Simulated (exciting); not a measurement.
This input was run:

```xml
<input>
  <title>ScS</title>
  <structure speciespath="./" tshift="false">
    <crystal scale="1">
      <basevect>0.000000000000 4.881162579908 4.881162579908</basevect>
      <basevect>4.881162579908 0.000000000000 4.881162579908</basevect>
      <basevect>4.881162579908 4.881162579908 0.000000000000</basevect>
    </crystal>
    <species speciesfile="Sc.xml" rmt="2">
      <atom coord="0.500000000000 0.500000000000 0.500000000000"/>
    </species>
    <species speciesfile="S.xml" rmt="1.9">
      <atom coord="0.000000000000 0.000000000000 0.000000000000"/>
    </species>
  </structure>
  <groundstate do="fromscratch" ngridk="9 9 9" rgkmax="8.5" gmaxvr="14" lmaxapw="10" lmaxmat="10" lmaxvr="8" xctype="GGA_PBE" stype="Fermi Dirac" swidth="0.00183747" nempty="14" ValenceRelativity="iora*" epsengy="1e-05" epspot="1e-05" maxscl="60" outputlevel="low"/>
  <properties>
    <bandstructure>
      <plot1d>
        <path steps="80">
          <point coord="0 0 0" label="G"/>
          <point coord="0.5 0 0.5" label="X"/>
          <point coord="0.5 0.25 0.75" label="W"/>
          <point coord="0.375 0.375 0.75" label="K"/>
          <point coord="0 0 0" label="G"/>
          <point coord="0.5 0.5 0.5" label="L"/>
          <point coord="0.625 0.25 0.625" label="U"/>
          <point coord="0.5 0.25 0.75" label="W"/>
          <point coord="0.5 0.5 0.5" label="L"/>
          <point coord="0.375 0.375 0.75" label="K" breakafter="true"/>
          <point coord="0.625 0.25 0.625" label="U"/>
          <point coord="0.5 0 0.5" label="X"/>
        </path>
      </plot1d>
    </bandstructure>
    <dos nwdos="300" winddos="-0.6 0.5" inttype="tetra" ngrdos="100" nsmdos="1" lmirep="true"/>
  </properties>
</input>
```

System: rocksalt ScS, space group Fm-3m (No. 225), 2 atoms in the primitive cell.

Computed with exciting: PBE, all-electron LAPW+lo, shipped species files, valence relativity iora*, no spin polarisation, no spin-orbit coupling, 9×9×9 k mesh, Fermi-Dirac smearing of 0.05 eV.

What does the calculation give for the electronic structure? The path is Γ–X–W–K–Γ–L–U–W–L–K|U–X.

A metal: 3 bands cross the Fermi level along this path. Bands cross the Fermi level on Γ–X, X–W, W–K, K–Γ, Γ–L, L–U, U–W and L–K, and not on W–L and U–X. At K the nearest levels lie 0.48 eV below and 1.98 eV above the Fermi level. The density of states at the Fermi level is about 1 per eV and cell (mean within 0.25 eV), or 0.51 per atom.

Bands are joined in order of energy, so crossings between the computed points show as kinks or gaps.

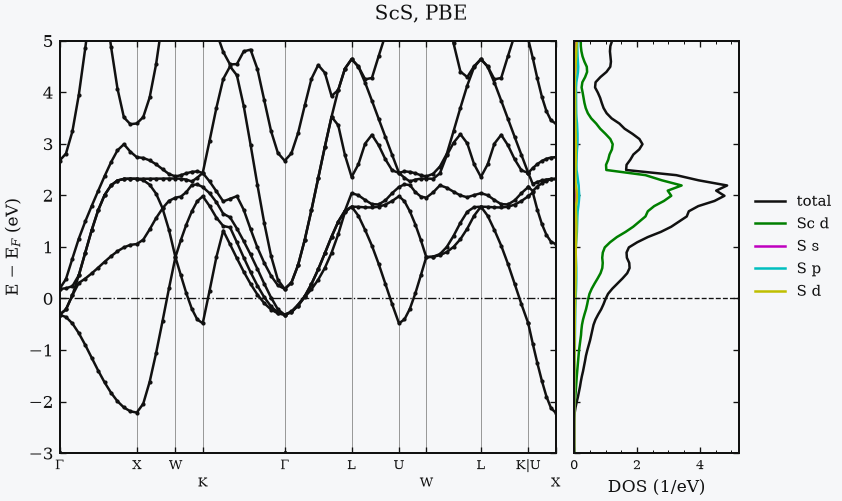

Band structure and density of states. Energies are counted from the Fermi level. The partial curves are projected inside the muffin-tin spheres; the rest of the total lies in parts that aren't drawn and between the spheres.

Cost: the PBE band structure behind this (2 atoms in its input) took 1.9 min (wall time) on one thread of Arm Neoverse V1. Launch command: `OMP_NUM_THREADS=1 exciting_smp`. The host was shared, so the time is rough.
